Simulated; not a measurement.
**Single-point calculation, with input and output: Zn2SnO4**

System: Zn2SnO4 (Fd-3m, 14 atoms in the cell).
Method: DFT PBEsol, scalar-relativistic, plane waves, PAW, no spin polarisation.

The structure derives from a Materials Project entry.

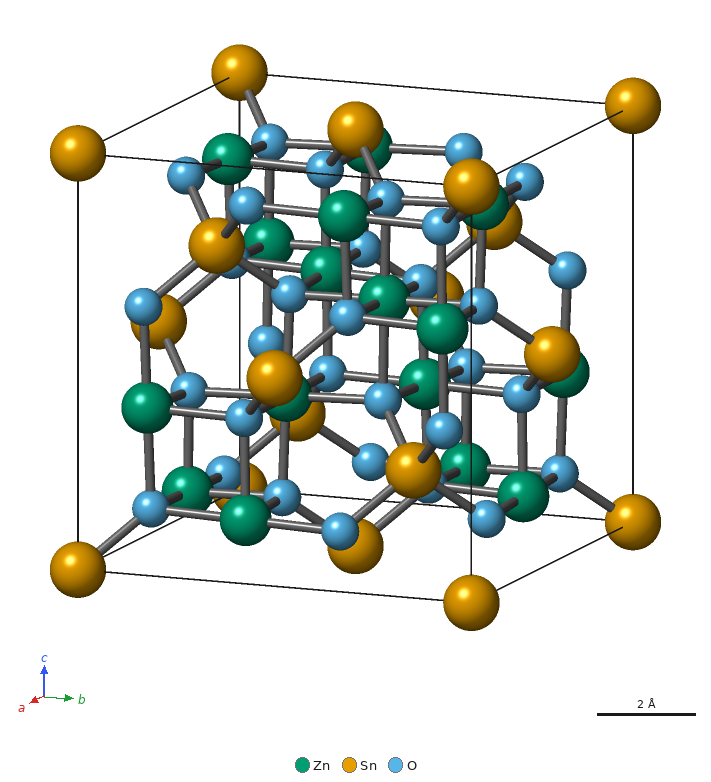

The structure (ball-and-stick view of the cell 4 times as large as that of the calculation, set on its symmetry axes, seen slightly off an axis).

The input
```yaml
crystal:
  lattice:
    - [0.0, 4.383889, 4.383889]
    - [4.383889, 0.0, 4.383889]
    - [4.383889, 4.383889, 0.0]
  atoms:
    - { symbol: Zn, position: [0.125, 0.625, 0.625] }
    - { symbol: Zn, position: [0.625, 0.125, 0.625] }
    - { symbol: Zn, position: [0.625, 0.625, 0.125] }
    - { symbol: Zn, position: [0.625, 0.625, 0.625] }
    - { symbol: Sn, position: [0.0, 0.0, 0.0] }
    - { symbol: Sn, position: [0.25, 0.25, 0.25] }
    - { symbol: O, position: [0.395716, 0.86809467, 0.86809467] }
    - { symbol: O, position: [0.86809467, 0.395716, 0.86809467] }
    - { symbol: O, position: [0.86809467, 0.86809467, 0.395716] }
    - { symbol: O, position: [0.86809467, 0.86809467, 0.86809467] }
    - { symbol: O, position: [0.854284, 0.38190533, 0.38190533] }
    - { symbol: O, position: [0.38190533, 0.854284, 0.38190533] }
    - { symbol: O, position: [0.38190533, 0.38190533, 0.854284] }
    - { symbol: O, position: [0.38190533, 0.38190533, 0.38190533] }
basis:
  ecutwfc: 420
kpoints:
  mp_grid: { grid: [4, 4, 4] }
hamiltonian:
  xc: pbesol
scf:
  occupations: { method: gaussian, width: 0.1 }
output:
  forces: true
  stress: true
  eigenvalues: true
```

Command:
```bash
dft run input.yaml --threads 4 --pin off --max-ram 12288MiB --backend cpu --events-out ev --progress --plain --runs-dir out
```

Log
```
Engine: dft, aarch64-unknown-linux-gnu
Pseudopotentials: kind: paw
Pseudopotential: Zn, paw, valence charge 12, recommended cutoff 420 eV (normal), Zn.paw
Pseudopotential: Sn, paw, valence charge 14, recommended cutoff 420 eV (normal), Sn.paw
Pseudopotential: O, paw, valence charge 6, recommended cutoff 420 eV (normal), O.paw
Functional definition: PBEsol
  exchange = pbesol_x
  correlation = pbesol_c
Crystal: 14 atoms, lattice volume = 168.503 Å³
Basis set: ecut = 420 eV, 3287 PW (Γ), exchange–correlation on 90×90×90 points (8 copies of the dense FFT grid, shifted against one another)
Bands: 76, of which v1, the nominal top of the filled ones, is band 62 counted from 1 (61 counted from 0)
Symmetry: 48 space group operations
Space group: Fd-3m (ITA 227), of the structure as read, at distance tolerance 5.5e-5 Å
k-points: 8 of 64
Non-local potential: Zn, projectors of the file, l = 0: 2, l = 1: 2, l = 2: 3, l = 3: 1
Non-local potential: Sn, projectors of the file, l = 0: 2, l = 1: 2, l = 2: 2, l = 3: 2
Non-local potential: O, projectors of the file, l = 0: 2, l = 1: 2, l = 2: 1
PAW form: soft (Blöchl's): semilocal exchange-correlation on the pseudo side does not see the compensation charge
PAW frozen core: Zn, regenerated for the run's functional, and the local potential with it (the file was generated under x = pbe(κ = 0.804, μ = 0.2195149727645171), c = pbe(β = 0.06672455060314922))
PAW frozen core: Sn, regenerated for the run's functional, and the local potential with it (the file was generated under x = pbe(κ = 0.804, μ = 0.2195149727645171), c = pbe(β = 0.06672455060314922))
PAW frozen core: O, regenerated for the run's functional, and the local potential with it (the file was generated under x = pbe(κ = 0.804, μ = 0.2195149727645171), c = pbe(β = 0.06672455060314922))
PAW one-centre angular grid: Zn, 590 points (default); XC on 64 Gauss nodes
PAW one-centre angular grid: Sn, 590 points (default); XC on 64 Gauss nodes
PAW one-centre angular grid: O, 110 points (default); XC on 64 Gauss nodes
Initial density: superposition of atomic densities (neutral atoms: chi_scale 0, normalization atom), corrected by the library's trained network
Initial wavefunctions: pseudopotential atomic-orbital guess
Functional: x = pbesol(κ = 0.804, μ = 0.12345679012345678), c = pbesol(β = 0.046)
SCF iter   1: F=—  HF=-29509.914220 eV  |F-HF|=—  |Δ(HF+E_count)|=         —  Δρ=1.49e-2  dr2=2.91e-1  ethr=1.77e-3  ⟨swp⟩=5.5  Hψ=2412  notcnv=0  defer=17
preconditioner: auto → Resta (q_TF=auto, 2.592 Å⁻¹)  ε∞=5.6  [insulator: Δε(μ)=0.228 eV  Ē_g=14.852 eV  σ=0.100 eV  W_gap=0.86  n_scr=58 (ndim 8)  ℏωp=31.9 eV  f_vac=0.000  D(μ)=0.24/eV (n_scr^D=0)  ε∞_Penn≈5.6]
SCF iter   2: F=—  HF=-29509.846351 eV  |F-HF|=—  |Δ(HF+E_count)|=   6.79e-2  Δρ=5.14e-3  dr2=4.37e-2  ethr=2.35e-4  ⟨swp⟩=2.9  Hψ=1163  notcnv=0  defer=52
SCF iter   3: F=—  HF=-29509.836420 eV  |F-HF|=—  |Δ(HF+E_count)|=   9.93e-3  Δρ=1.76e-3  dr2=2.53e-3  ethr=3.52e-5  ⟨swp⟩=2.0  Hψ=914  notcnv=0  defer=22
automatic band count: iteration 3 solves 72 bands in place of 76: the levels show a gap, and the empty bands left out lie too high to hold charge; the band table lists the bands solved (type scf.n_extra_bands for more)
SCF iter   4: F=—  HF=-29509.835382 eV  |F-HF|=—  |Δ(HF+E_count)|=   1.04e-3  Δρ=6.57e-4  dr2=5.49e-4  ethr=2.04e-6  ⟨swp⟩=2.0  Hψ=902  notcnv=0  defer=22
SCF iter   5: F=—  HF=-29509.835328 eV  |F-HF|=—  |Δ(HF+E_count)|=   5.44e-5  Δρ=1.17e-4  dr2=2.55e-5  ethr=4.42e-7  ⟨swp⟩=2.6  Hψ=871  notcnv=0  defer=22
SCF iter   6: F=—  HF=-29509.835414 eV  |F-HF|=—  |Δ(HF+E_count)|=   8.59e-5  Δρ=2.08e-5  dr2=6.75e-7  ethr=2.06e-8  ⟨swp⟩=2.1  Hψ=889  notcnv=0  defer=22
SCF iter   7: F=-29509.835414 eV  HF=-29509.835414 eV  |F-HF|=1.98e-8  |Δ(HF+E_count)|=   2.51e-7  Δρ=5.62e-6  dr2=6.98e-8  ethr=8.06e-11  ⟨swp⟩=10.1  Hψ=2789  notcnv=0
SCF 1 converged in 7 iterations: F = -29509.835414 eV  dr2 = 6.98e-8
  greatest PAW one-centre occupation: 0.994 electrons in one spin orbital (limit 2), on the Sn atom at site 5 (counted from 0), in its partial waves of l = 2
```

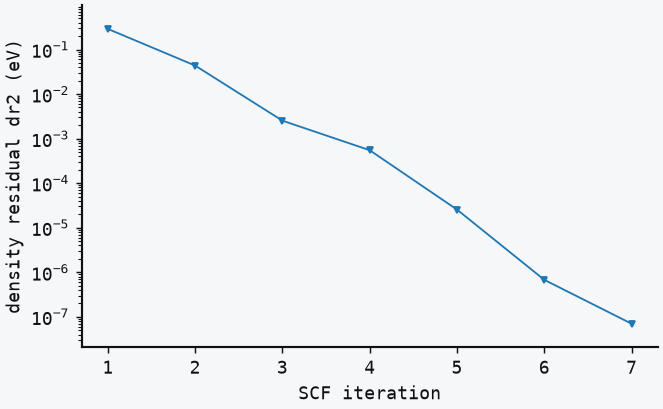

Convergence of the self-consistent field: density residual dr2 against the SCF iteration. The residual falls at every step.

```
SCF converged after 7 iterations
Free energy (F): -29509.835414 eV
Harris-Foulkes:  -29509.835414 eV  (|F-HF|=1.98e-8)
Internal energy: -29509.835159 eV  (E = F + TS)
E sigma→0 (E₀):  -29509.835286 eV
Entropy (-TS):   -0.000256 eV (-0.018 meV/atom)
Fermi energy:    8.120940 eV
--- Per-component energies (eV) ---
  E_band       = 5.828823
  E_kinetic    = 2287.026637
  E_local      = -10703.133281  (includes V_loc(G=0)·N_el)
  E_nonlocal   = 2820.447300
  E_hartree    = 4692.327998
  E_xc         = -1869.960074
  E_vxc        = -1135.514808  (∫ρ·V_xc dr)
  E_paw        = -16553.743480  (= ΣΔE_a)
  E_vpaw       = -2647.680570  (= ΣTr[D̂ρ^β])
  E_aug_tail   = 0.017604  (compensation charges beyond the density's cutoff)
  E_ewald      = -10186.859265
  E_core_change = 4.041402  (= ΣΔE_core)
  E_smearing   = -0.000256  (= −TS)
  E_closure    = 0.000000  (closes the sum)
  Σ components = -29509.835414   (vs F -29509.835414, Δ=0.00e0)
--- Forces (eV/Å), atoms counted from 1 ---
  atom   1  Zn     0.00000000     0.00000000     0.00000000
  atom   2  Zn     0.00000000    -0.00000000     0.00000000
  atom   3  Zn     0.00000000     0.00000000     0.00000000
  atom   4  Zn     0.00000000     0.00000000     0.00000000
  atom   5  Sn     0.00000000     0.00000000     0.00000000
  atom   6  Sn     0.00000000    -0.00000000    -0.00000000
  atom   7  O     -0.02751087     0.02751087     0.02751087
  atom   8  O      0.02751087    -0.02751087     0.02751087
  atom   9  O      0.02751087     0.02751087    -0.02751087
  atom  10  O     -0.02751087    -0.02751087    -0.02751087
  atom  11  O      0.02751087    -0.02751087    -0.02751087
  atom  12  O     -0.02751087     0.02751087    -0.02751087
  atom  13  O     -0.02751087    -0.02751087     0.02751087
  atom  14  O      0.02751087     0.02751087     0.02751087
  max |Σ_I F_I| component: 2.43e-17 eV/Å
--- Stress (GPa, compression-positive) ---
       -6.782855      -0.000000       0.000000
        0.000000      -6.782855      -0.000000
        0.000000      -0.000000      -6.782855
  P = ⅓ Tr σ = -6.7829 GPa (-67.829 kbar)
--- Band table (eV; the first three rows and the last of 8) ---
  k-point 0: bands = ["-12.8011", "-12.8011", "-12.8011", "-12.7958", "-12.7958", "-12.7958", "-12.4114", "-12.4114", "-12.3909", "-12.3909", "-10.1959", "-9.2551", "-8.4724", "-8.4724", "-8.4724", "-8.3798", "-8.3798", "-8.3798", "-0.0829", "0.8485", "1.9718", "1.9718", "1.9718", "3.0618", "3.0618", "3.2851", "3.2851", "3.2851", "3.3190", "3.3190", "3.3190", "3.7922", "3.7922", "3.8009", "3.9386", "3.9386", "3.9688", "3.9688", "3.9688", "4.0990", "4.0990", "4.0990", "4.5212", "4.5212", "4.5212", "4.7277", "4.7277", "4.7277", "6.0514", "6.0514", "6.0514", "7.0048", "7.0048", "7.0048", "7.0763", "7.0763", "7.0763", "7.8707", "7.8707", "7.8707", "7.9368", "7.9368", "8.2662", "10.5004", "12.4637", "12.4637", "12.4637", "14.2732", "14.2732", "14.2732", "14.9513", "16.7597"]
  k-point 1: bands = ["-12.8169", "-12.8022", "-12.8022", "-12.7940", "-12.7940", "-12.7900", "-12.4092", "-12.4092", "-12.3930", "-12.3930", "-10.0180", "-9.2653", "-8.6650", "-8.4626", "-8.4626", "-8.4399", "-8.3970", "-8.3970", "0.2956", "0.9543", "2.2262", "2.2262", "2.3363", "3.0526", "3.0526", "3.1229", "3.1471", "3.1471", "3.2522", "3.2522", "3.2641", "3.6003", "3.6873", "3.6873", "3.8003", "3.8003", "3.9522", "3.9663", "3.9663", "4.0989", "4.4418", "4.4418", "4.4725", "4.5175", "4.5175", "4.6139", "4.8960", "4.8960", "5.9099", "5.9099", "5.9485", "6.1793", "6.4442", "6.9122", "6.9122", "6.9801", "6.9801", "7.5253", "7.5253", "7.7361", "7.8741", "7.8741", "9.4552", "11.0171", "12.9977", "12.9977", "13.0513", "13.8646", "14.8053", "14.8053", "15.4088", "16.6244"]
  k-point 2: bands = ["-12.8297", "-12.8029", "-12.8029", "-12.7926", "-12.7926", "-12.7869", "-12.4061", "-12.4061", "-12.3958", "-12.3958", "-9.6648", "-9.4714", "-8.8226", "-8.5112", "-8.4362", "-8.4362", "-8.4307", "-8.4307", "0.8884", "1.0236", "2.3599", "2.7632", "2.7632", "2.8569", "2.8569", "3.0076", "3.0076", "3.2037", "3.2037", "3.2440", "3.3216", "3.4076", "3.4639", "3.4639", "3.7122", "3.7720", "3.7720", "3.9501", "3.9501", "4.0989", "4.2675", "4.5231", "4.5231", "4.5762", "4.5762", "4.9791", "5.0010", "5.1561", "5.1561", "5.9012", "6.0132", "6.0132", "6.3314", "6.6328", "6.6328", "6.7681", "6.7681", "7.2621", "7.2621", "7.5776", "7.8465", "7.8465", "10.6175", "10.8980", "13.5939", "13.7166", "13.7166", "14.3508", "15.0017", "15.0017", "15.3501", "16.2567"]
  k-point 7: bands = ["-12.8239", "-12.8239", "-12.7970", "-12.7970", "-12.7853", "-12.7853", "-12.4009", "-12.4009", "-12.4009", "-12.4009", "-9.4007", "-9.4007", "-8.9464", "-8.9464", "-8.4128", "-8.4128", "-8.3746", "-8.3746", "1.2545", "1.2545", "2.2739", "2.2739", "3.0228", "3.0228", "3.0261", "3.0261", "3.1825", "3.1825", "3.3234", "3.3234", "3.3995", "3.3995", "3.5584", "3.5584", "3.6802", "3.6802", "3.8077", "3.8077", "3.8709", "3.8709", "4.1629", "4.1629", "4.6989", "4.6989", "5.0092", "5.0092", "5.0817", "5.0817", "5.2202", "5.2202", "5.8584", "5.8584", "6.2346", "6.2346", "6.7728", "6.7728", "6.8802", "6.8802", "7.1426", "7.1426", "7.6915", "7.6915", "11.4871", "11.4871", "13.2663", "13.2663", "15.0292", "15.0292", "15.4266", "15.4266", "15.7221", "15.7221"]
```

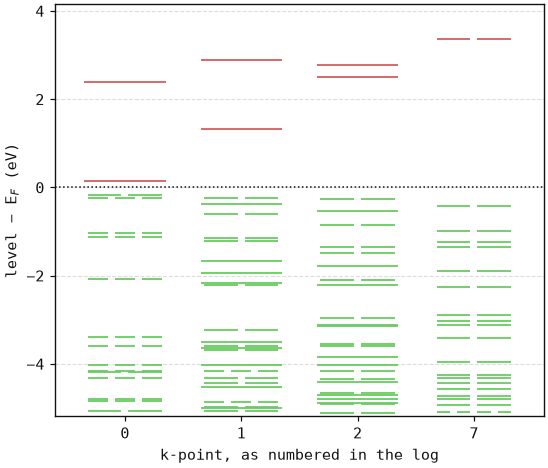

Kohn–Sham levels near the Fermi level (dotted) at the few k-points that the log prints; levels within 0.02 eV of each other stand side by side. Among these points the highest filled and lowest empty levels are 0.33 eV apart, which is the gap on the mesh.

Key numbers

```json
{"quantity": "outcome", "value": "converged"}
{"quantity": "space group (tolerance 0.01 Å)", "value": "Fd-3m (227)"}
{"quantity": "electrons treated", "value": "124"}
{"quantity": "free energy", "value": "−29509.8354 eV"}
{"quantity": "Fermi energy", "value": "8.121 eV"}
{"quantity": "gap on the k-point mesh", "value": "0.33 eV"}
{"quantity": "pressure", "value": "−6.78 GPa"}
{"quantity": "largest force (length of the vector)", "value": "0.048 eV/Å"}
{"quantity": "hardware", "value": "4 threads of Arm Neoverse V1, 24 GiB of memory available, shared host"}
{"quantity": "wall time", "value": "2.7 s (CPU time 8.4 s)"}
{"quantity": "peak memory", "value": "0.66 GiB"}
```

The cell is under a tension of 6.8 GPa at this level, so it is not at its equilibrium volume.
